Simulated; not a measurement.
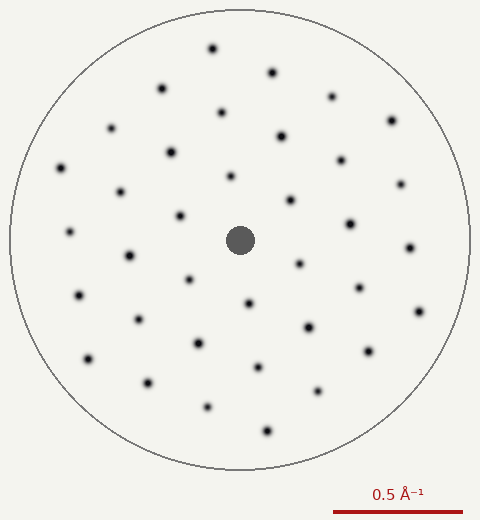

Simulated LEED pattern at 180 eV and normal incidence, from the upper face of a slab model. Spot positions follow from the surface net; brightness is a rough single-scattering estimate from the outer layers, good only for telling present from absent.

What surface net do the spots show?

Answer. The spots form a hexagonal reciprocal net with shortest vectors 0.250 and 0.250 Å⁻¹ at 60.0°. The primitive real-space mesh has edges 4.63 and 4.63 Å at 60.0° (or its supplement) and area 18.5 Å².

The slab has composition Sn (6 atoms a cell, 8.5 Å thick). Structure: coordinates from a relaxation in a fixed cell under constraints with DFT PBEsol, scalar-relativistic, plane waves, PAW.

Timing: a run of the PBEsol relaxation behind this (6 atoms in its input) needed 2.2 min (wall time) on one thread of Arm Neoverse V1, with a peak memory of 0.63 GiB. The host was shared, so the time is rough. The program was a development build.
